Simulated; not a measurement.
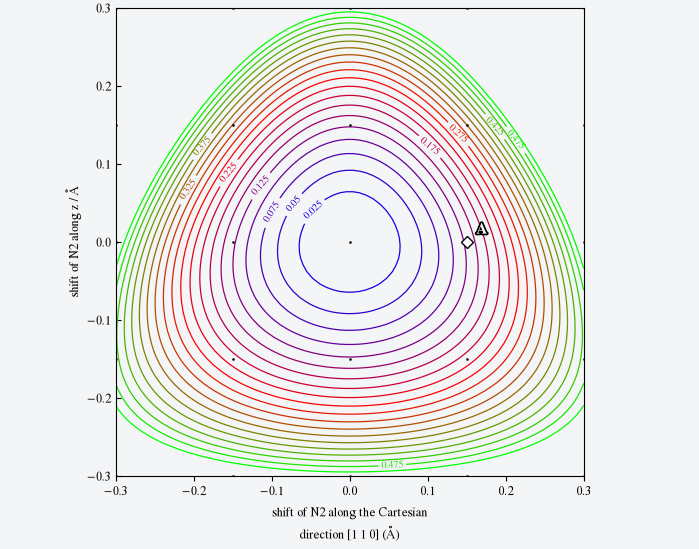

HfN (F-43m, No. 216; 2 atoms in the cell). 
- Atom N2 is moved over a plane while all other atoms and the cell stay fixed (its periodic images move with it) (x, y and z along the cube axes).
- First axis: shift of N2 along the Cartesian direction [1 1 0]. Second axis: shift of N2 along z.
- The scan uses a 5 × 5 grid; 13 points were computed and 12 follow by symmetry.
- Points are written as (first, second).
- All energies are given in eV per cell relative to the lowest grid point.
- The reference cell is the one listed in the database, not relaxed at this level.
- All numbers below come from DFT PBEsol, scalar-relativistic, plane waves, PAW. Settings: cutoff 420 eV, k-mesh 16×16×16, gaussian smearing 0.15 eV, no spin polarisation.

In the figure: contour lines labelled in eV (none above 0.5), dots at the grid points, the point A. Between grid points the surface is interpolated.

**Is A at rest? If not, where is it pushed?**

A, at (0.15 Å, 0.00 Å), is not a stationary point. The computed force is 1.8 eV/Å in the plane, pointing left in the picture (components −1.8 and −0.4 eV/Å).
